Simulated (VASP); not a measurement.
System: Ge, space group Fd-3m (No. 227).

The given structure:
```xyz
2
Lattice="0.0000 2.8827 2.8827 2.8827 0.0000 2.8827 2.8827 2.8827 0.0000" Properties=species:S:1:pos:R:3 pbc="T T T"
Ge    4.3241    4.3241    4.3241
Ge    2.8827    2.8827    2.8827
```

Computed with VASP 6.6.1: plane-wave DFT, no spin polarisation; elastic constants in Voigt order on the axes of the given cell. Level: PBE.

| setting | value |
| --- | --- |
| k mesh | 6×6×6 |
| occupations | Fermi–Dirac |
| smearing width | 0.05 eV |
| potentials | VASP PAW PBE potentials, recommended |
| wave cutoff | 600 eV |
| read at | relaxed cell |

The cell shown is the relaxed one, at which the result was read.

Describe the result: the Young's modulus as a function of direction in the xy, xz and yz planes.

Over all directions E runs from 79 to 98 GPa, a ratio of 1.23. E is 79 GPa along x, y and z alike, and 98 GPa along the body diagonal x + y + z. The Hill averages are K = 58 GPa and G = 36 GPa; K/G = 1.60.

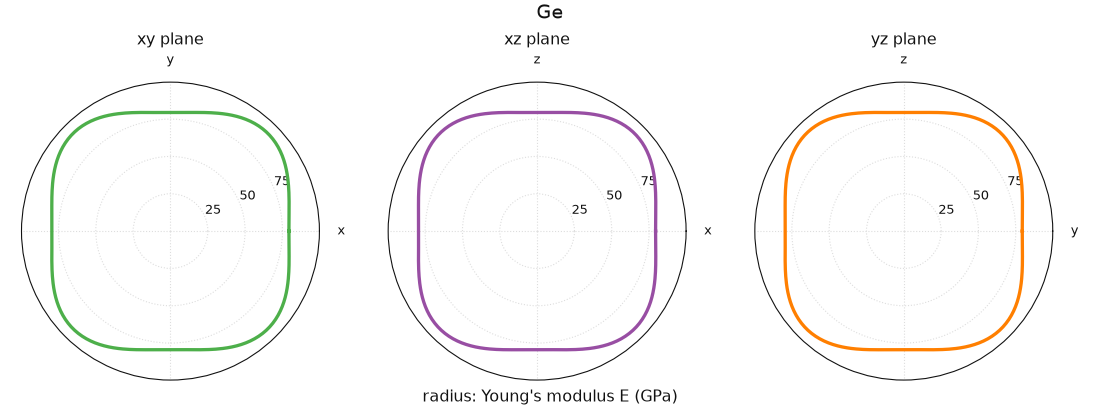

Run time: the PBE elastic-constant run behind this (2 atoms in its input) took 4.3 min on one MPI rank of Intel Xeon 6975P-C (Granite Rapids). The command was `mpirun -np 1 vasp_std > vasp.out`. The host was shared, so the time is rough.
